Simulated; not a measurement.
# A series of single points on W

System: W (C2/m, 2 atoms in the cell).
Method: DFT LDA, scalar-relativistic, plane waves, PAW, no spin polarisation.

The 6 runs differ only in the geometry, by a shift of atoms along one path in a fixed cell. The shift s is measured from run 4: W1 moves along the Cartesian direction (0.00, 1.00, 0.00), and W2 with it in fixed proportion. The structure derives from an entry of the Crystallography Open Database.

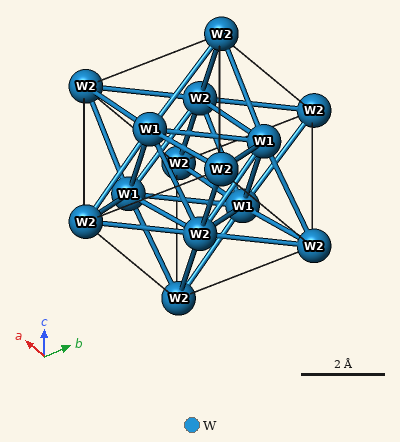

Figure 1. The structure of run 4 (ball-and-stick view of the cell 2 times as large as that of the calculation, set on its symmetry axes, seen at an oblique angle; atoms are numbered from 1 in the order of the input).

## Input of run 4
```yaml
crystal:
  lattice:
    - [0.0, -1.98627029, -1.98627029]
    - [0.0, 1.98627029, -1.98627029]
    - [3.97254058, 0.0, 0.0]
  atoms:
    - { symbol: W, position: [0.5203396286, 0.4796603714, 0.4828824908] }
    - { symbol: W, position: [-0.0203396286, 0.0203396286, 0.0171175092] }
basis:
  ecutwfc: 420
kpoints:
  mp_grid: { grid: [16, 16, 12] }
hamiltonian:
  xc: lda
scf:
  occupations: { method: gaussian, width: 0.15 }
output:
  forces: true
  stress: true
  eigenvalues: true
```

Command:
```bash
dft run input.yaml --threads 2 --pin off --max-ram 4096MiB --backend cpu --events-out ev --progress --plain --runs-dir out
```

Lattice vectors (Å) and fractional positions of run 4:
```
   0.000000   -1.986270   -1.986270
   0.000000    1.986270   -1.986270
   3.972541    0.000000    0.000000
W   0.520340  0.479660  0.482882
W  -0.020340  0.020340  0.017118
```

Run 2 differs from it as follows:
```diff
-    - { symbol: W, position: [0.5203396286, 0.4796603714, 0.4828824908] }
-    - { symbol: W, position: [-0.0203396286, 0.0203396286, 0.0171175092] }
+    - { symbol: W, position: [0.5406792572, 0.4593207428, 0.4828824908] }
+    - { symbol: W, position: [-0.0406792572, 0.0406792572, 0.0171175092] }
```

## Results, with one run withheld

| run | shift s of W1 (Å) | free energy per atom, from the lowest run given (meV) | pressure (GPa) | force along the path (eV/Å) |
| --- | --- | --- | --- | --- |
| 1 | −0.1212 | 135.69 | 12.52 | 3.266 |
| 2 | −0.0808 | ? | ? | ? |
| 3 | −0.0404 | 42.07 | 6.12 | 1.533 |
| 4 | 0.0000 | 17.87 | 4.11 | 0.897 |
| 5 | 0.0404 | 4.48 | 2.93 | 0.442 |
| 6 | 0.0808 | 0.00 | 2.52 | 0.000 |

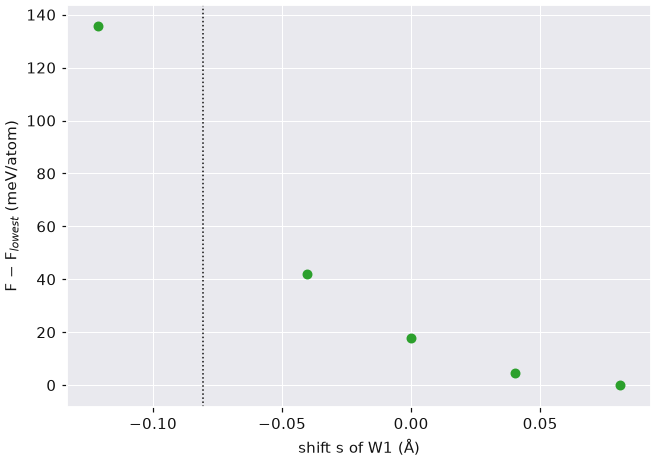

Figure 2. Free energy per atom of the runs given; the dotted line marks run 2.

Fit the runs given and predict run 2.

A cubic polynomial in the coordinate, fitted to the 5 runs given, misses them by at most 0.14 meV per atom. With x = s + 0.0081, it reads F = 21.634 − 510.78 x + 3618.7 x² − 6906.3 x³ (meV per atom). At run 2 it gives 80.55 meV per atom, and the run itself gives 80.41. The slope of the fit gives a force −dF/ds of 2.293 eV/Å along the path (summed over the atoms that move), and the printed forces give 2.277 eV/Å. The fit has no minimum inside this range.

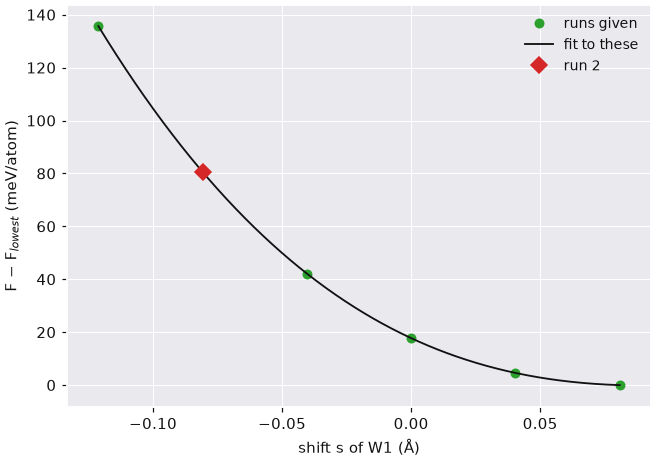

Figure 3. The fit and the withheld run.

## Output, shortened to warnings, some set-up lines, iterations and results (run 2)
```
Basis set: ecut = 420 eV, 633 PW (Γ)
Symmetry: 4 space group operations
k-points: 826 of 3072
Initial density: superposition of atomic densities (neutral atoms: chi_scale 0, normalization atom), corrected by the library's trained network
[...]
SCF iter   1: F=—  HF=-20258.417671 eV  |F-HF|=—  |Δ(HF+E_count)|=         —  Δρ=9.20e-3  dr2=2.08e-2  ethr=1.77e-3  ⟨swp⟩=5.0  Hψ=63016  notcnv=0
SCF iter   2: F=—  HF=-20258.413465 eV  |F-HF|=—  |Δ(HF+E_count)|=   4.21e-3  Δρ=5.54e-3  dr2=7.91e-3  ethr=7.44e-5  ⟨swp⟩=1.0  Hψ=21496  notcnv=0
SCF iter   3: F=—  HF=-20258.410911 eV  |F-HF|=—  |Δ(HF+E_count)|=   2.55e-3  Δρ=3.46e-4  dr2=1.97e-5  ethr=2.83e-5  ⟨swp⟩=2.1  Hψ=20292  notcnv=0
SCF iter   4: F=—  HF=-20258.410905 eV  |F-HF|=—  |Δ(HF+E_count)|=   6.09e-6  Δρ=1.16e-4  dr2=7.78e-6  ethr=7.04e-8  ⟨swp⟩=2.0  Hψ=26642  notcnv=0
SCF iter   5: F=—  HF=-20258.410903 eV  |F-HF|=—  |Δ(HF+E_count)|=   2.34e-6  Δρ=4.04e-5  dr2=1.35e-6  ethr=2.78e-8  ⟨swp⟩=2.0  Hψ=22244  notcnv=0
SCF iter   6: F=-20258.410903 eV  HF=-20258.410903 eV  |F-HF|=5.18e-9  |Δ(HF+E_count)|=   3.90e-7  Δρ=1.08e-5  dr2=1.08e-8  ethr=3.57e-10  ⟨swp⟩=3.4  Hψ=60648  notcnv=0
SCF 1 converged in 6 iterations: F = -20258.410903 eV  dr2 = 1.08e-8
SCF converged after 6 iterations
Free energy (F): -20258.410903 eV
Harris-Foulkes:  -20258.410903 eV  (|F-HF|=5.18e-9)
Internal energy: -20258.389388 eV  (E = F + TS)
E sigma→0 (E₀):  -20258.400145 eV
Entropy (-TS):   -0.021515 eV (-10.757 meV/atom)
Fermi energy:    22.140435 eV
--- Per-component energies (eV) ---
  E_band       = -161.025622
  E_kinetic    = 905.867173
  E_local      = -1234.633053  (includes V_loc(G=0)·N_el)
  E_nonlocal   = 14.983084
  E_hartree    = 446.557216
  E_xc         = -531.170093
  E_vxc        = -479.282218  (∫ρ·V_xc dr)
  E_paw        = -16620.059937  (= ΣΔE_a)
  E_vpaw       = -261.073322  (= ΣTr[D̂ρ^β])
  E_aug_tail   = -0.000131  (compensation charges beyond the density's cutoff)
  E_ewald      = -3240.499953
  E_core_change = 0.566306  (= ΣΔE_core)
  E_smearing   = -0.021515  (= −TS)
  E_closure    = -0.000000  (closes the sum)
  Σ components = -20258.410903   (vs F -20258.410903, Δ=0.00e0)
--- Forces (eV/Å), atoms counted from 1 ---
  atom   1  W      1.61904301     1.13829981     0.00000000
  atom   2  W     -1.61904301    -1.13829981     0.00000000
  max |Σ_I F_I| component: 2.22e-16 eV/Å
--- Stress (GPa, compression-positive) ---
        8.816230      -4.120902       0.000000
       -4.120901       5.023336       0.000000
        0.000000       0.000000      13.047575
  P = ⅓ Tr σ = 8.9624 GPa (89.624 kbar)
```

Notes: Spin–orbit coupling is left out, which matters for W.

Timing: 6 timed runs behind this (LDA single point; inputs of 2 atoms) took 2 to 5.7 s of wall time each (median 5.3 s), on 2 threads of Intel Xeon 6975P-C (Granite Rapids). The hosts were shared, and the program was a development build.
